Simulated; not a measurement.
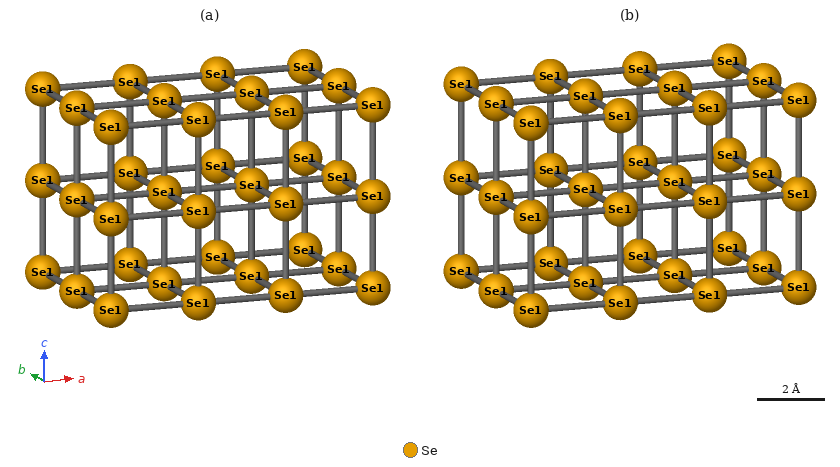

Left: a symmetric starting cell of Se. Right: the same structure after one change, at the same scale. A ball-and-stick model of the cell of the calculation, repeated 3 × 2 × 2 with one cell outlined, seen slightly off an axis.

Computed with DFT PBEsol, scalar-relativistic, plane waves, PAW. (plane-wave cutoff 420 eV; k-point mesh 14 × 14 × 14; occupations gaussian; smearing width 0.1 eV; no spin polarisation)

Q: What distinguishes the right structure from the left one?

A: All lengths are scaled by +2.2 % (volume +6.8 %), the atoms keeping their fractional coordinates. No relaxation follows. The starting cell wasn't computed here and needn't be at equilibrium, so pressure and forces aren't due to the change alone.

Q: And its effect?

A: The pressure is −6.2 GPa (not all of it need come from the change, since the unchanged cell can be under pressure at this level too). All forces vanish by symmetry. Among the bonded contacts that change: Se–Se 2.811 → 2.873 Å. The space group stays Pm-3m (No. 221).

Run time: the PBEsol single point behind this took 2.1 s of wall time on one thread (processor not recorded). The program was a development build.
